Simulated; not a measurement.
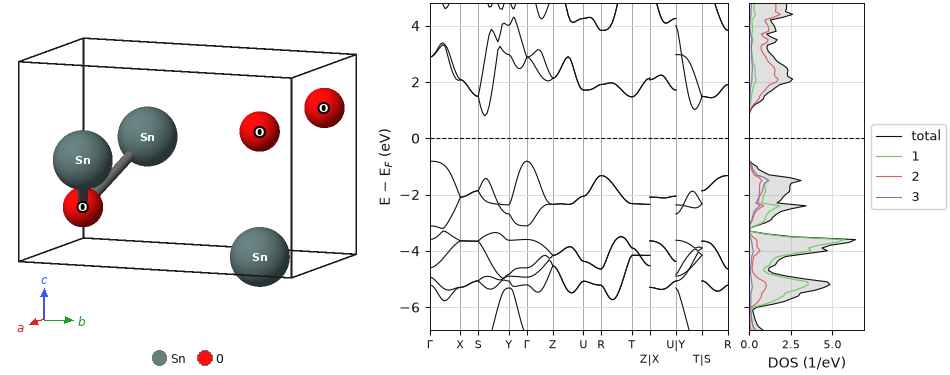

Band structure and density of states, beside the structure. Energies are counted from the Fermi level. The partial curves are projected on Löwdin-orthogonalised atomic shells.

The material is SnO, space group Pmn2_1, 4 atoms in the cell.

Computed with an electronic-structure code: DFT r2SCAN, scalar-relativistic, plane waves, PAW, no spin polarisation, 8×6×6 k mesh, 500 eV cutoff.

**The numbered curves are projections. Which is which? The candidates: O 2p, Sn 5p, Sn 5s.**

1 is O 2p; 2 is Sn 5p; 3 is Sn 5s.

**Metal, semiconductor or insulator, and what is the gap?**

The material is gapped. The gap along this path is 1.61 eV and indirect, from the valence-band top at Γ to the conduction-band bottom between S and Y; the smallest direct gap is 2.23 eV, between S and Y.

The atoms aren't at rest in this cell (largest force 0.6 eV/Å), so the relaxed material can differ.

Timing: the r2SCAN single point behind this (4 atoms in its input) needed 5.1 min of wall time on one thread of Intel Xeon at 2.5 GHz (Skylake/Cascade Lake), with a peak memory of 0.67 GiB. The host was shared, so the time is rough. The program was a development build.
